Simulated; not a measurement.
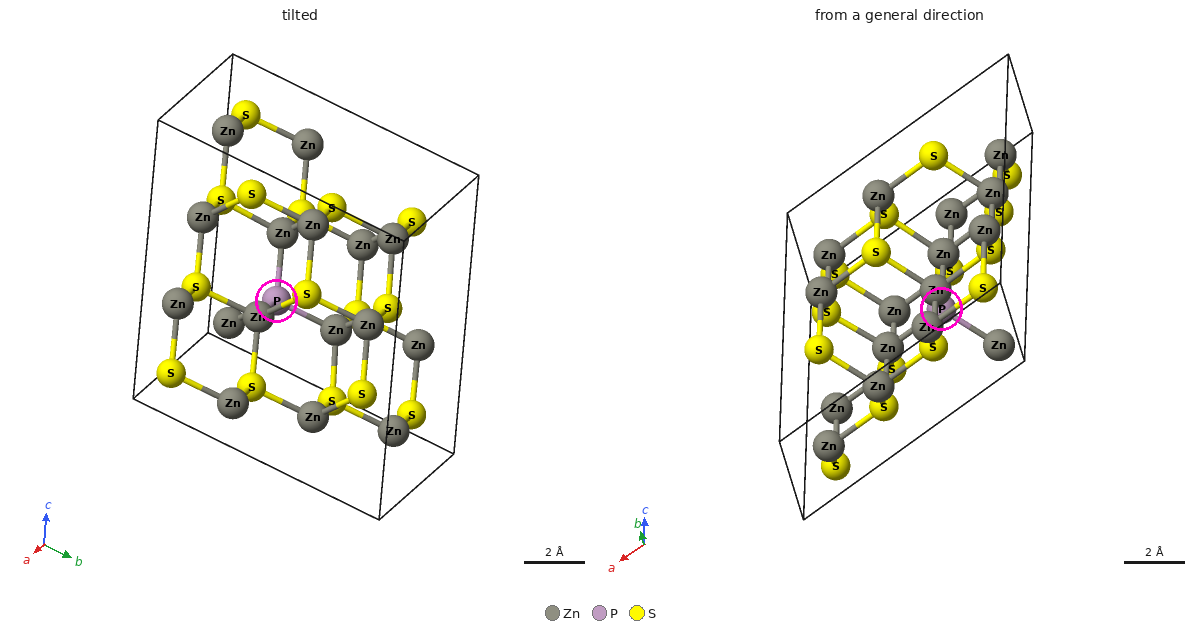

An orthographic ball-and-stick view of the structure, slightly off an axis and from a general direction. The box is the supercell; atoms on or close to its faces, edges and corners are drawn wherever they repeat. The host is ZnS, in a cell of 32 sites, and the cell carries a charge of -1. A ring marks the defect's site.

Question: Describe the defect.

Answer: Phosphorus on a sulfur site (a substitutional impurity). It is bonded to four Zn in a tetrahedral arrangement at about 2.3 Å.

The atoms were relaxed in the host's cell with DFT PBE, scalar-relativistic, plane waves, PAW.

Timing: the PBE relaxation behind this took 65 s of wall time on 4 threads of Intel Xeon Platinum 8488C (Sapphire Rapids). Shared machine; development build.
